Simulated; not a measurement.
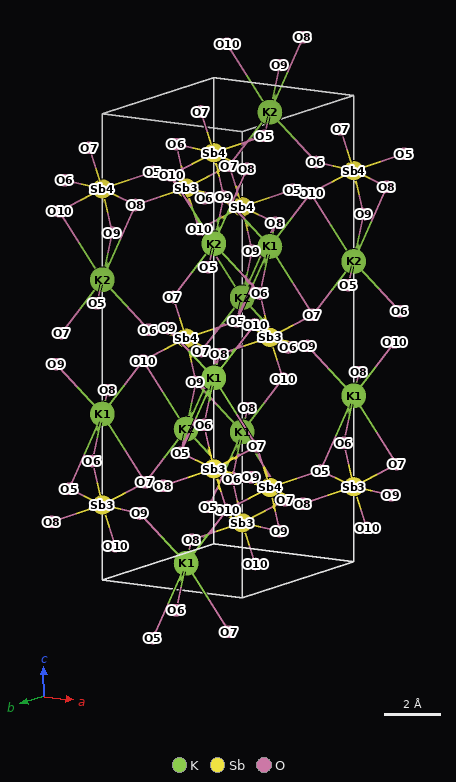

The structure as given in the input (ball-and-stick view of the cell 3 times as large as that of the calculation, set on its symmetry axes, seen at an oblique angle; bonded neighbours outside the cell are drawn too; atoms are numbered from 1 in the order of the input).

## Two runs on KSbO$_{3}$

System: KSbO$_{3}$ (R-3, 10 atoms in the cell).
Method of run 1: DFT with PBE, PAW plane waves, no spin polarisation.

The structure derives from an entry of the Crystallography Open Database. Text and figures count atoms from 1; the logs count them from 0 in places.

### Input file, run 1
```yaml
crystal:
  lattice:
    - [2.110195, -4.931763, 0.0]
    - [2.110195, -2.014427, -4.501601]
    - [4.707957, 4.931763, 0.0]
  atoms:
    - { symbol: K, position: [0.712, 0.644, 0.068] }
    - { symbol: K, position: [0.288, 0.356, 0.932] }
    - { symbol: Sb, position: [0.322, 0.839, 0.483] }
    - { symbol: Sb, position: [0.678, 0.161, 0.517] }
    - { symbol: O, position: [0.75, 0.77, 0.66] }
    - { symbol: O, position: [0.14, 0.09, 0.66] }
    - { symbol: O, position: [0.43, 0.48, 0.66] }
    - { symbol: O, position: [0.25, 0.23, 0.34] }
    - { symbol: O, position: [0.86, 0.91, 0.34] }
    - { symbol: O, position: [0.57, 0.52, 0.34] }
  symmetry: { tolerance: 0.0003 }
kpoints:
  mp_grid: { grid: [4, 4, 4], shift: [0, 0, 0] }
magnetization:
  spin_polarized: false
scf:
  occupations: { method: fermi_dirac }
hamiltonian:
  pseudopotentials: { kind: paw }
  xc: pbe
basis:
  ecutwfc: 420
output:
  forces: true
  stress: true
  eigenvalues: true
```

Command:
```bash
dft run input.yaml --threads 1 --pin off --max-ram 2560MiB --backend cpu --events-out ev --progress --plain --runs-dir out
```

Hardware: 1 thread of Intel Xeon (Granite Rapids), 64 GiB of memory available, shared host.

### Output, shortened to warnings, some set-up lines, iterations and results (run 1)
```
Warning: crystal.lattice misses the space group found at crystal.symmetry.tolerance 3.0e-4 in a digit that the deck types, which is why this is a warning: making the lattice exact moves one of its numbers by a whole unit of that number's last typed decimal, or more. The operation that it misses by the most changes a squared length by the fraction 2.46e-6. The run uses the lattice that is a …
Basis set: ecut = 420 eV, 2979 PW (Γ), exchange–correlation on 72×72×96 points (8 copies of the dense FFT grid, shifted against one another)
Symmetry: 6 space group operations
k-points: 14 of 64
Initial density: superposition of atomic densities (neutral atoms: chi_scale 0, normalization atom), corrected by the library's trained network
[...]
SCF iter   1: F=—  HF=-19447.840860 eV  |F-HF|=—  |Δ(HF+E_count)|=         —  Δρ=1.65e-3  dr2=1.69e-3  ethr=1.77e-3  ⟨swp⟩=7.1  Hψ=3280  notcnv=0  defer=16
SCF iter   2: F=—  HF=-19447.841190 eV  |F-HF|=—  |Δ(HF+E_count)|=   3.30e-4  Δρ=8.40e-4  dr2=3.87e-4  ethr=2.01e-6  ⟨swp⟩=2.1  Hψ=1435  notcnv=0  defer=18
SCF iter   3: F=—  HF=-19447.841880 eV  |F-HF|=—  |Δ(HF+E_count)|=   6.90e-4  Δρ=3.41e-4  dr2=9.83e-5  ethr=4.60e-7  ⟨swp⟩=2.0  Hψ=1151  notcnv=0  defer=9
SCF iter   4: F=—  HF=-19447.842069 eV  |F-HF|=—  |Δ(HF+E_count)|=   1.88e-4  Δρ=7.24e-5  dr2=1.04e-5  ethr=1.17e-7  ⟨swp⟩=2.1  Hψ=1213  notcnv=0  defer=9
SCF iter   5: F=—  HF=-19447.842088 eV  |F-HF|=—  |Δ(HF+E_count)|=   1.91e-5  Δρ=4.79e-5  dr2=3.24e-6  ethr=1.23e-8  ⟨swp⟩=2.0  Hψ=1277  notcnv=0  defer=9
SCF iter   6: F=—  HF=-19447.842087 eV  |F-HF|=—  |Δ(HF+E_count)|=   3.80e-7  Δρ=1.17e-5  dr2=1.76e-7  ethr=3.86e-9  ⟨swp⟩=2.0  Hψ=1277  notcnv=0  defer=9
SCF iter   7: F=-19447.842088 eV  HF=-19447.842088 eV  |F-HF|=9.14e-9  |Δ(HF+E_count)|=   3.93e-7  Δρ=2.11e-6  dr2=5.25e-9  ethr=1.19e-10  ⟨swp⟩=9.6  Hψ=3157  notcnv=0
SCF 1 converged in 7 iterations: F = -19447.842088 eV  dr2 = 5.25e-9
SCF converged after 7 iterations
Free energy (F): -19447.842088 eV
Harris-Foulkes:  -19447.842088 eV  (|F-HF|=9.14e-9)
Internal energy: -19447.842076 eV  (E = F + TS)
E sigma→0 (E₀):  -19447.842082 eV
Entropy (-TS):   -0.000011 eV (-0.001 meV/atom)
Fermi energy:    7.512670 eV
--- Per-component energies (eV) ---
  E_band       = -578.960792
  E_kinetic    = 1987.599885
  E_local      = -7862.045490  (includes V_loc(G=0)·N_el)
  E_nonlocal   = 1055.945004
  E_hartree    = 3311.124716
  E_xc         = -993.214815
  E_vxc        = -1092.355742  (∫ρ·V_xc dr)
  E_paw        = -11680.479556  (= ΣΔE_a)
  E_vpaw       = -1290.369893  (= ΣTr[D̂ρ^β])
  E_aug_tail   = 0.014578  (compensation charges beyond the density's cutoff)
  E_ewald      = -5266.786399
  E_smearing   = -0.000011  (= −TS)
  E_closure    = 0.000000  (closes the sum)
  Σ components = -19447.842088   (vs F -19447.842088, Δ=0.00e0)
--- Forces (eV/Å), atoms counted from 1 ---
  atom   1  K     -0.37552749    -0.16067992    -0.10413135
  atom   2  K      0.37552749     0.16067992     0.10413135
  atom   3  Sb    -1.03761630    -0.44397310    -0.28772431
  atom   4  Sb     1.03761630     0.44397310     0.28772431
  atom   5  O      1.89239487    -0.08234645    -1.37269279
  atom   6  O      0.37607223     2.25722357     0.48552674
  atom   7  O      1.24714124    -0.67062595     1.86202157
  atom   8  O     -1.89239487     0.08234645     1.37269279
  atom   9  O     -0.37607223    -2.25722357    -0.48552674
  atom  10  O     -1.24714124     0.67062595    -1.86202157
  max |Σ_I F_I| component: 2.22e-16 eV/Å
--- Stress (GPa, compression-positive) ---
       10.028493       1.994902       1.292830
        1.994902       6.219751       0.553174
        1.292830       0.553173       5.724670
  P = ⅓ Tr σ = 7.3243 GPa (73.243 kbar)
```

The input of run 2 differs as follows (lines with − go, lines with + come):
```diff
-  spin_polarized: false
+  spin_polarized: true
+  initial_magnetization: 1
+  max_iter: 60
```

How does run 2 compare with run 1?

The energy is the same within 0.01 meV per atom. With spin allowed, the absolute moment of the cell comes to 0.00 μB. The SCF takes 16 iterations against 7. On the same kind of shared host run 2 took about 3.1 times as long. The two runs start from different initial densities, which also moves the count.

### Output, shortened to warnings, some set-up lines, iterations and results (run 2)
```
Warning: crystal.lattice misses the space group found at crystal.symmetry.tolerance 3.0e-4 in a digit that the deck types, which is why this is a warning: making the lattice exact moves one of its numbers by a whole unit of that number's last typed decimal, or more. The operation that it misses by the most changes a squared length by the fraction 2.46e-6. The run uses the lattice that is a …
WARN: the starting moments were not kept: the SCF closed with an absolute magnetisation of 2.4e-6 μB, where they sum to 1 μB in size (10 sites). That is at most 0.1 of that sum. Measured as dr2_m measures the in/out step, that magnetisation stands 6.3e-13 eV from none, at or under the dr2_threshold of 1.0e-7 eV: it is no larger than a step whose dr2_m would equal this threshold. The system may …
Basis set: ecut = 420 eV, 2979 PW (Γ), exchange–correlation on 72×72×96 points (8 copies of the dense FFT grid, shifted against one another)
Symmetry: 6 space group operations
k-points: 14 of 64
Initial density: superposition of atomic densities (chi_scale 0.1, normalization cell, long waves kept (reshape's long-wave potential 0.19 eV rms))
[...]
SCF iter   1: F=—  HF=-19451.098645 eV  |F-HF|=—  |Δ(HF+E_count)|=         —  Δρ=3.67e-2 (↑3.23e-2 ↓3.67e-2)  dr2=1.32e1  dr2_m=4.32e-2  M=1.000 μB ∫|m|=1.003 μB  β_m=1.00  …
SCF iter   2: F=—  HF=-19451.078044 eV  |F-HF|=—  |Δ(HF+E_count)|=         —  Δρ=2.92e-2 (↑2.76e-2 ↓2.92e-2)  dr2=8.91e0  dr2_m=8.56e-2  M=0.000 μB ∫|m|=0.135 μB  β_m=0.30  …
SCF iter   3: F=—  HF=-19449.320611 eV  |F-HF|=—  |Δ(HF+E_count)|=    1.76e0  Δρ=2.00e-2 (↑1.97e-2 ↓2.00e-2)  dr2=4.17e0  dr2_m=4.53e-2  M=0.000 μB ∫|m|=0.105 μB  β_m=0.30  …
SCF iter   4: F=—  HF=-19447.858652 eV  |F-HF|=—  |Δ(HF+E_count)|=    1.46e0  Δρ=8.71e-3 (↑8.71e-3 ↓6.83e-3)  dr2=2.33e-1  dr2_m=2.40e-2  M=0.000 μB ∫|m|=0.081 μB  β_m=0.30  …
SCF iter   5: F=—  HF=-19447.834567 eV  |F-HF|=—  |Δ(HF+E_count)|=   2.41e-2  Δρ=5.37e-3 (↑3.24e-3 ↓5.37e-3)  dr2=5.71e-2  dr2_m=1.28e-2  M=0.000 μB ∫|m|=0.063 μB  β_m=0.30  …
[... 7 lines ...]
SCF iter  13: F=—  HF=-19447.842088 eV  |F-HF|=—  |Δ(HF+E_count)|=   5.68e-7  Δρ=7.48e-6 (↑7.48e-6 ↓3.43e-6)  dr2=1.71e-7  dr2_m=8.12e-9  M=-0.000 μB ∫|m|=0.000 μB  β_m=0.79  …
SCF iter  14: F=—  HF=-19447.842088 eV  |F-HF|=—  |Δ(HF+E_count)|=   7.25e-8  Δρ=1.69e-6 (↑1.69e-6 ↓1.18e-6)  dr2=5.17e-9  dr2_m=2.34e-9  M=-0.000 μB ∫|m|=0.000 μB  β_m=0.87  …
SCF iter  15: F=—  HF=-19447.842088 eV  |F-HF|=—  |Δ(HF+E_count)|=   1.34e-8  Δρ=3.29e-7 (↑3.29e-7 ↓2.24e-7)  dr2=1.14e-10  dr2_m=9.28e-11  M=-0.000 μB ∫|m|=0.000 μB  …
SCF iter  16: F=-19447.842088 eV  HF=-19447.842088 eV  |F-HF|=3.64e-12  |Δ(HF+E_count)|=  2.95e-10  Δρ=4.58e-8 (↑3.59e-8 ↓4.58e-8)  dr2=3.72e-12  dr2_m=1.21e-12  M=0.000 μB …
SCF 1 converged in 16 iterations: F = -19447.842088 eV  dr2 = 3.72e-12
WARN: the starting moments were not kept: the SCF closed with an absolute magnetisation of 2.4e-6 μB, where they sum to 1 μB in size (10 sites). That is at most 0.1 of that sum. Measured as dr2_m measures the in/out step, that magnetisation stands 6.3e-13 eV from none, at or under the dr2_threshold …
SCF converged after 16 iterations
Magnetization: 0.0000 μB (42.0000 up, 42.0000 down)
Absolute magnetization: 0.0000 μB (∫|ρ↑−ρ↓|, with the PAW one-centre terms)
Spin contamination: 0.0000 ħ² per cell (⟨S²⟩ above its minimum at these occupations)
Per-site moments (μB) at R_I (Å): [(5.0416921247630074e-9, 1.0171340485825853), (5.04169212857585e-9, 1.0171340485825853), (6.992448361556354e-8, 0.8077916819032331), (6.99244836053803e-8, 0.807791681903233), (-1.9055769145863183e-7, 0.8077916819032337), (-1.905576914400186e-7, 0.8077916819032334), …
Free energy (F): -19447.842088 eV
Harris-Foulkes:  -19447.842088 eV  (|F-HF|=3.64e-12)
Internal energy: -19447.842076 eV  (E = F + TS)
E sigma→0 (E₀):  -19447.842082 eV
Entropy (-TS):   -0.000011 eV (-0.001 meV/atom)
Fermi energy:    7.512677 eV
[...]
```

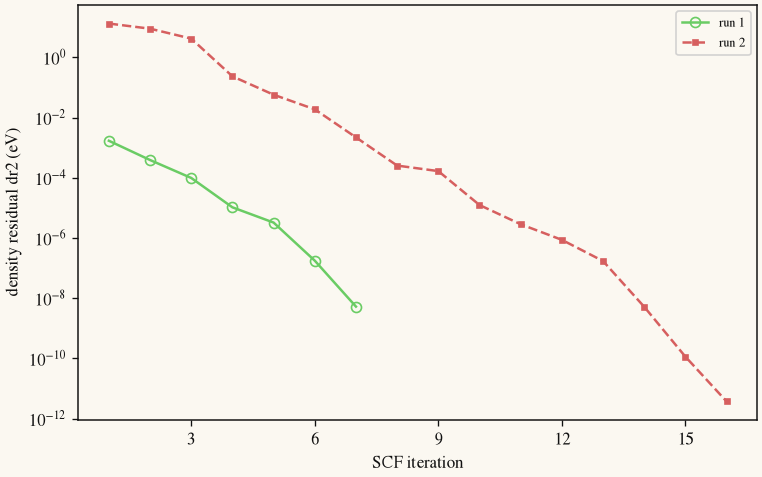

Convergence of the two runs: density residual dr2 against the SCF iteration. Run 1 takes 7 iterations in all, and run 2 takes 16.

### The two runs side by side

```csv
quantity,run 1,run 2
outcome,converged,converged
free energy per atom (eV),−1944.7842,−1944.7842
pressure (GPa),7.32,7.32
largest force (eV/Å),2.339,2.339
SCF iterations,7,16
irreducible k-points,14,14
plane waves at Γ,2979,2979
net moment of the cell (μB),–,0.00
absolute moment of the cell (μB),–,0.00
wall time (shared host),4.2 s,13 s
```

For run 1: Warnings: the structure was made exactly symmetric. The cell is under a pressure of 7.3 GPa at this level, so it is not at its volume of zero pressure. For run 2: This input holds a deliberate fault: a spin that needn't suit the system (`magnetization`). It hardly changed the energy here: the run converged to that of the sound run within 1 meV per atom. Warnings: starting moments were lost or changed; the structure was made exactly symmetric.
